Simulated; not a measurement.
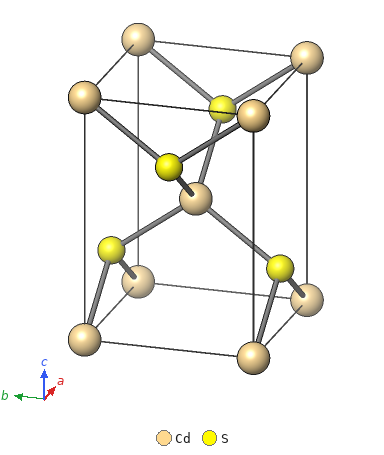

Shown here is a ball-and-stick view of the crystal, taken from a general direction. The edges of the conventional unit cell are marked.

CdS, space group I-4m2 (No. 119), a = 4.12 Å, b = 4.12 Å, c = 5.99 Å, α = 90.00°, β = 90.00°, γ = 90.00°.

The numbers come from an electronic-structure code, DFT r2SCAN, scalar-relativistic, plane waves, PAW, using plane waves up to 500 eV, k-points about 0.23 Å⁻¹ apart, Gaussian smearing of 0.05 eV, no spin polarisation.

Question: What does the calculation say: metal or gapped?

Answer: A semiconductor at this level, with a gap of 1.51 eV on the k-mesh (the true edges may lie between mesh points, so the gap can be somewhat smaller).

Question: State the hydrostatic pressure.

Answer: The computed pressure is 0.0 GPa, close to zero.

Provenance: a structure as deposited in the Crystallography Open Database. The cell was then strained or its atoms displaced on purpose. It was run through an electronic-structure code as a DFT input.

Run time: the r2SCAN single point behind this (2 atoms in its input) took 15 s on one thread of Arm Neoverse V1, with a peak memory of 0.49 GiB. The host was shared, and the program was a development build.
